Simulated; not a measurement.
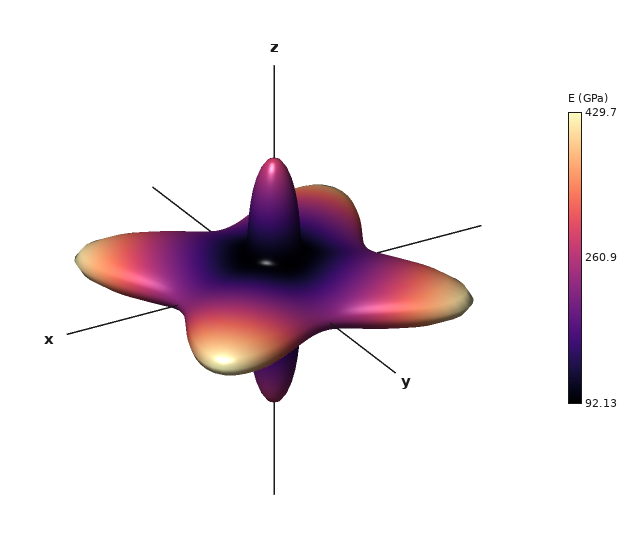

The figure shows the Young's modulus as a surface whose radius and colour give its value in each direction for ZrO₂, space group P4_2/nmc (No. 137).

The given structure:
```xyz
6
Lattice="3.6011 0.0000 0.0000 0.0000 3.6011 0.0000 0.0000 0.0000 5.2274" Properties=species:S:1:pos:R:3 pbc="T T T"
Zr    0.0000    0.0000    0.0000
Zr    1.8006    1.8006    2.6137
O     0.0000    1.8006    1.0290
O     0.0000    1.8006    3.6427
O     1.8006    0.0000    1.5847
O     1.8006    0.0000    4.1985
```

Method: plane-wave density functional theory, PAW datasets, Gaussian smearing 0.05 eV: elastic constants from the stress of strained cells with relaxed atoms, Voigt order in the Cartesian frame of the cell vectors, engineering shear strains. Level: r2SCAN, no spin polarisation.

PAW set soft_2; wave cutoff 500 eV; k mesh 6×6×4.

Question: Between which limits does E lie over all directions?

Answer: Over all directions E runs from 92 to 430 GPa, a ratio of 4.7, a strong anisotropy.

Question: What is E along the Cartesian axes and along their diagonal?

Answer: E is 235 GPa along x, 235 GPa along y and 285 GPa along z, and 107 GPa along the body diagonal x + y + z.

The r2SCAN elastic-constant run behind this (6 atoms in its input) took 2 min of wall time on 4 threads of Arm Neoverse V1, with a peak memory of 0.61 GiB. Launch command: `dft run input.yaml --threads 4 --pin off --max-ram 7168MiB --backend cpu --events-out ev --progress --plain --runs-dir out`. The host was shared with other jobs. The program was a development build.
